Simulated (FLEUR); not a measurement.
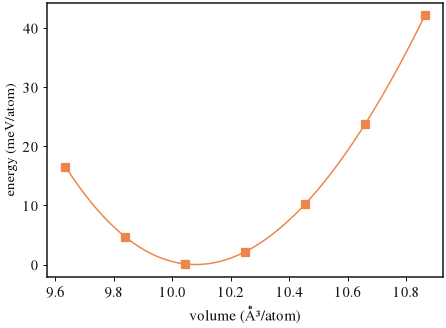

The figure shows the energy against volume for ZrB₂, space group P6/mmm (No. 191).

Starting cell:
```
Zr B
1.0
     3.17000    0.00000    0.00000
    -1.58500    2.74530    0.00000
     0.00000    0.00000    3.53300
Zr B
1 2
Direct
  0.00000 0.00000 0.00000
  0.66667 0.33333 0.50000
  0.33333 0.66667 0.50000
```

Calculation (FLEUR MaX-R8.1 (later development tree)): all-electron LAPW DFT, no spin polarisation; energies at scaled volumes of the given cell, shape and fractions fixed, counted from the fit's minimum, third-order Birch-Murnaghan fit. Level: PBEsol.

k mesh 10×10×8; occupations Fermi–Dirac; smearing width 0.05 eV; potentials all electron; program settings basis FLAPW, kmax 4.65 1/bohr.

This calculation gives: equilibrium volume 10.08 Å³/atom and bulk modulus 250 GPa.

Now Zr is replaced by Ti on all its sites, which gives TiB₂ in the same structure. What happens?

The equilibrium volume falls from 10.08 to 8.38 Å³/atom (−17 %) and the bulk modulus rises from 250 to 267 GPa (+6.8 %).

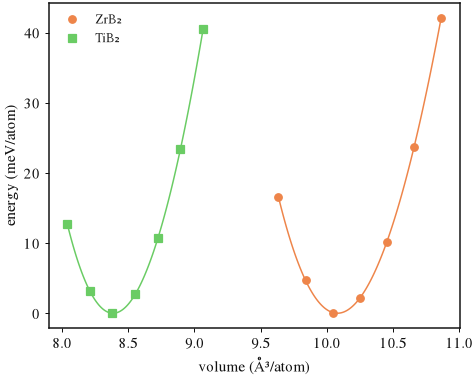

The two results together.

For both, limits of the calculation: the atomic fractions, and in a volume scan the shape, are frozen while scaling, which makes layered, chain and framework solids too stiff.

V0 and the bulk modulus come from third-order Birch–Murnaghan fits.
